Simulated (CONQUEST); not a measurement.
**TaS$_{2}$: 7 runs along one coordinate**

System: TaS$_{2}$ (P6₃/mmc, 12 atoms in the cell).
Method: Kohn-Sham DFT of a periodic cell, LDA, PseudoDojo NC LDA, no spin polarisation (CONQUEST 1.3).

The 7 runs differ only in the geometry, by an even scaling of the cell at fixed fractional positions. The structure derives from a Materials Project entry.

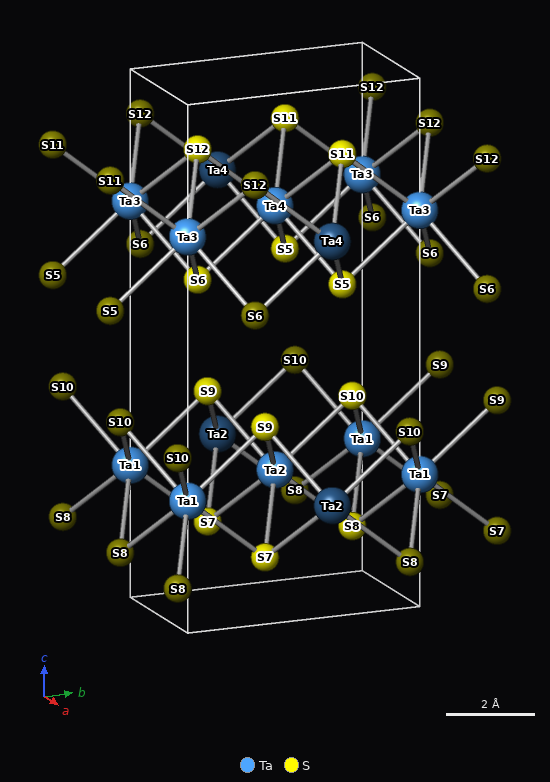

Figure 1. The structure of run 4 (ball-and-stick view of the cell of the calculation, seen slightly off an axis; neighbours outside the cell are drawn fainter; atoms are numbered from 1 in the order of the input).

### Input of run 4
```
IO.Title TaS2
IO.Coordinates coords.dat
IO.FractionalAtomicCoords T
IO.Iprint 2
IO.Iprint_init 1
General.NumberOfSpecies 2
General.PseudopotentialType hamann
AtomMove.TypeOfRun static
AtomMove.FullStress T
Grid.PointsAlongX 32
Grid.PointsAlongY 60
Grid.PointsAlongZ 120
DM.SolutionMethod diagon
Diag.MPMesh T
Diag.GammaCentred T
Diag.MPMeshX 8
Diag.MPMeshY 5
Diag.MPMeshZ 3
Diag.kT 0.00183747
minE.SCTolerance 1e-6
SC.MaxIters 100
IO.AtomChargeOutput T
SC.KerkerPreCondition T
SC.KerkerFactor 0.3
SC.LinearMixingFactor 0.3
%block ChemicalSpeciesLabel
1 180.950 Ta
2 32.070 S
%endblock
```

Command:
```bash
Conquest
```

Lattice vectors (Å) and fractional positions of run 4:
```
   3.338520    0.000000    0.000000
   0.000000    5.782487    0.000000
   0.000000    0.000000   12.551073
Ta  0.000000  0.000000  0.250000
Ta  0.500000  0.500000  0.250000
Ta  0.000000  0.000000  0.750000
Ta  0.500000  0.500000  0.750000
S   0.000000  0.666667  0.626533
S   0.500000  0.166667  0.626533
S   0.000000  0.333333  0.126533
S   0.500000  0.833333  0.126533
S   0.000000  0.333333  0.373467
S   0.500000  0.833333  0.373467
S   0.000000  0.666667  0.873467
S   0.500000  0.166667  0.873467
```

Run 2 has the same physical settings and fractional positions; its lattice vectors (Å) are:
```
   3.293400    0.000000    0.000000
   0.000000    5.704335    0.000000
   0.000000    0.000000   12.381444
```

### Results, with one run withheld

```csv
run,volume per atom (Å³),"free energy per atom, from the lowest run given (meV)",pressure (GPa)
1,18.980,2.67,3.69
2,19.384,?,?
3,19.788,0.00,−2.39
4,20.191,9.10,−4.81
5,20.595,24.08,−7.09
6,20.999,44.58,−9.13
7,21.403,69.88,−11.02
```

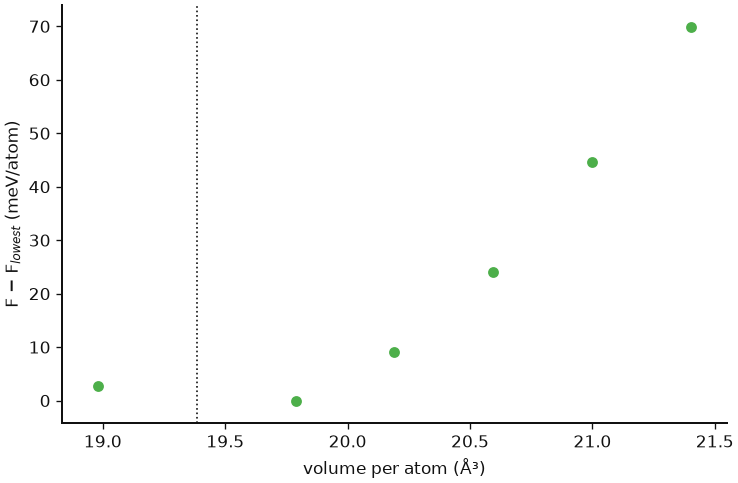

Figure 2. Free energy per atom of the runs given; the dotted line marks run 2.

Estimate the energy of run 2 from the others.

A cubic polynomial in V^(−2/3) (the Birch–Murnaghan form), fitted to the 6 runs given, misses them by at most 0.04 meV per atom. With x = V^(−2/3) − 0.13438 Å⁻², it reads F = 12.558 − 7716.4 x + 9.8862e+05 x² + 5.3687e+05 x³ (meV per atom). At run 2 it gives −2.37 meV per atom, and the run itself gives −2.46. The slope of the fit gives a pressure −dF/dV of 0.47 GPa there, and the run prints 0.54 GPa. The two needn't agree exactly: the fit is approximate, and the printed stress is taken on a finite basis. The fit has its minimum at 19.449 Å³ per atom, where V d²F/dV² gives 139 GPa. Cell shape and fractional positions are held, so this is the stiffness under even scaling; the relaxed bulk modulus wasn't computed and can be far lower in a crystal of layers, chains or molecules like this one.

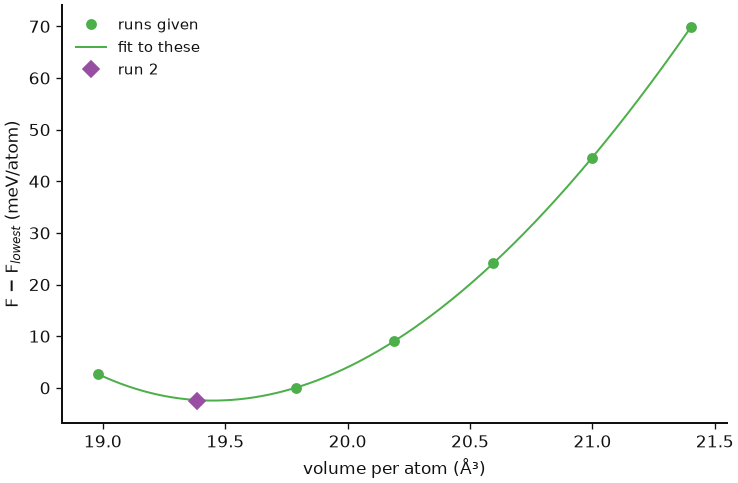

Figure 3. The fit and the withheld run.

### Some lines of the output (run 2)
```
[...]
          DFT Total Energy                 :      -349.494673152536393 Ha
          Free Energy (E-TS)               :      -349.497148618350593 Ha
          DFT Total Energy                 :      -349.494673288939339 Ha
          Free Energy (E-TS)               :      -349.497145139953659 Ha
          DFT Total Energy                 :      -349.494681348566814 Ha
          Free Energy (E-TS)               :      -349.497144526904890 Ha
          DFT Total Energy                 :      -349.494681754023816 Ha
          Free Energy (E-TS)               :      -349.497144745768537 Ha
          DFT Total Energy                 :      -349.494682287094406 Ha
          Free Energy (E-TS)               :      -349.497145210501628 Ha
          DFT Total Energy                 :      -349.494683109982532 Ha
      | Free Energy as E-TS      =      -349.497145210501628 Ha
      |* DFT total energy        =      -349.494683109982532 Ha
    force: Average pressure:      0.53915819 GPa
```

Notes: Spin–orbit coupling is left out, which matters for Ta. With a small basis of atomic orbitals these values can differ much from converged plane-wave results.

Run times: 7 timed runs behind this (LDA equation of state) took 89 s to 1.7 min of wall time each (median 91 s), on one thread of AMD EPYC 9R45 (Zen 5). The hosts were shared with other jobs, which can slow a run.
